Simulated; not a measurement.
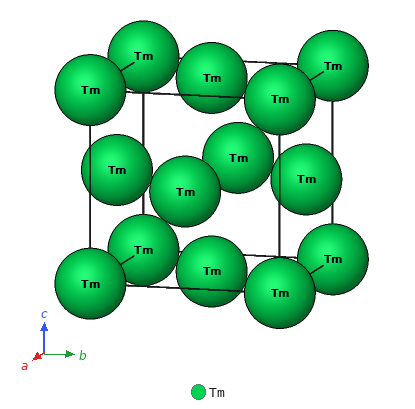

The image is a spheres-only drawing of a crystal, viewed slightly off an axis. The lines enclose the conventional unit cell; boundary atoms appear with their images.

Size of the cell: a = 5.033 Å, b = 5.033 Å, c = 5.033 Å, α = 90.00°, β = 90.00°, γ = 90.00°.

### How many atoms does the cell contain?

4 (thulium), counting shared atoms by their share.

### Give the crystal system and centring.

Face-centred cubic.

### What space-group symmetry does the structure have?

Fm-3m (No. 225), with Tm on 4a.

Its origin is a structure listed in the Materials Project. The cell was then strained or its atoms displaced on purpose. It was run through an electronic-structure code as a DFT input.

Time and hardware: the run behind this took 79 s on one thread (processor not recorded). The program was a development build.
